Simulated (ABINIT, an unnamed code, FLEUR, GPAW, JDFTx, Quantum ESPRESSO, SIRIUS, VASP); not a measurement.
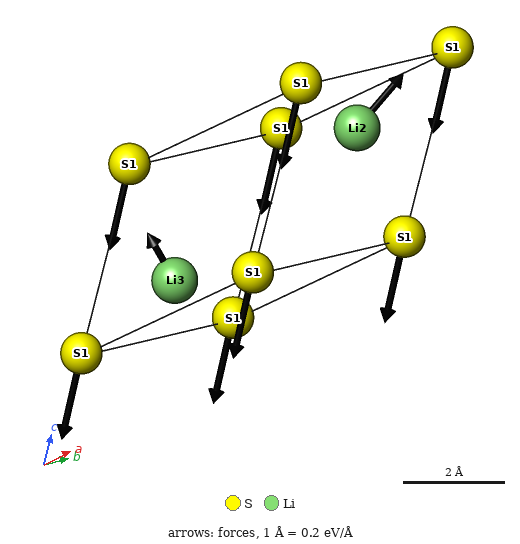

Li₂S (3 atoms) with its atoms moved off their places at random, by some hundredths of an ångström. The arrows are the forces from SIRIUS (PseudoDojo 0.4.1 standard). The parent cell is a structure as deposited in the Crystallography Open Database.

```
S Li
1.0
     0.00000    2.84450    2.84450
     2.84450    0.00000    2.84450
     2.84450    2.84450    0.00000
S Li
1 2
Direct
  0.00031 0.99598 0.01572
  0.73735 0.74867 0.74925
  0.24848 0.25826 0.24479
```

The same cell was run in eight programs or potential sets. Alike in all runs: functional PBE; k mesh 8 × 8 × 8 on the run's cell of 3 atoms; occupations fermi-dirac, width 0.05 eV; no spin polarisation; no spin-orbit coupling. The table gives the size of the force on each atom, with the net force on the cell removed.

| program | force on S1 (eV/Å) | force on Li2 (eV/Å) | force on Li3 (eV/Å) |
| --- | --- | --- | --- |
| SIRIUS (PseudoDojo 0.4.1 standard) | 0.284 | 0.201 | 0.142 |
| JDFTx (PseudoDojo 0.5 standard) | 0.284 | 0.201 | 0.142 |
| FLEUR (all-electron) | 0.283 | 0.200 | 0.142 |
| Quantum ESPRESSO (SSSP 1.3 efficiency) | ? | ? | ? |
| GPAW (PAW data 1.2.1) | 0.302 | 0.212 | 0.150 |
| VASP (PBE potentials, release 64 S, Li_sv) | 0.285 | 0.202 | 0.142 |
| ABINIT (JTH PAW PBE v2.0) | 0.287 | 0.203 | 0.143 |
| unnamed-code LAPW (all-electron) | 0.282 | 0.200 | 0.141 |

Q: What does Quantum ESPRESSO (SSSP 1.3 efficiency) give?

A: 0.283 eV/Å on S1, 0.200 eV/Å on Li2 and 0.142 eV/Å on Li3. The medians of the other rows are 0.284, 0.201, 0.142 eV/Å.

Q: How well do the programs agree?

A: The force on S1, the largest, spans 0.282 to 0.302 eV/Å. Against the median force vectors, the rows deviate by 0.001 eV/Å rms or less as a rule, and GPAW (PAW data 1.2.1) most, by 0.013 eV/Å. With one functional throughout, the spread comes from potentials, basis sets and numerical settings. Deviations count direction as well as size.

Time and hardware:

- SIRIUS: 1 thread of an Arm Neoverse V1.
- JDFTx: 1 thread of an Arm Neoverse V2, started by `jdftx -c 1 -i Li2S.in -o Li2S.out`.
- FLEUR: 1 thread of an Intel Xeon Platinum 8259CL (Skylake/Cascade Lake), started by `inpgen -f crystal.txt -profile fastHighL; fleur_MPI`.
- Quantum ESPRESSO: 1 thread of an Arm Neoverse V2, started by `OMP_NUM_THREADS=1 pw.x -in pw.in > pw.out`.
- GPAW: 1 thread of an AMD EPYC 9B45 (Zen 5), started by `OMP_NUM_THREADS=1 python run.py`.
- VASP: 1 core of an AMD EPYC 7R13 (Zen 3), started by `mpirun -np 1 vasp_std > vasp.out`.
- ABINIT: 1 thread of an Arm Neoverse V1, started by `abinit run.abi > log 2>&1`.
- unnamed code: 20 s of wall time on 2 threads of an Arm Neoverse V1, started by `dft run input.yaml --threads 2 --pin off --max-ram 6144MiB --backend cpu --events-out ev --progress --plain --runs-dir out`.

Each time is that of a single run on a shared host, so it is rough. A time includes anything else that the run computed. The unnamed code was a development build. Quantum ESPRESSO was version 7.5.
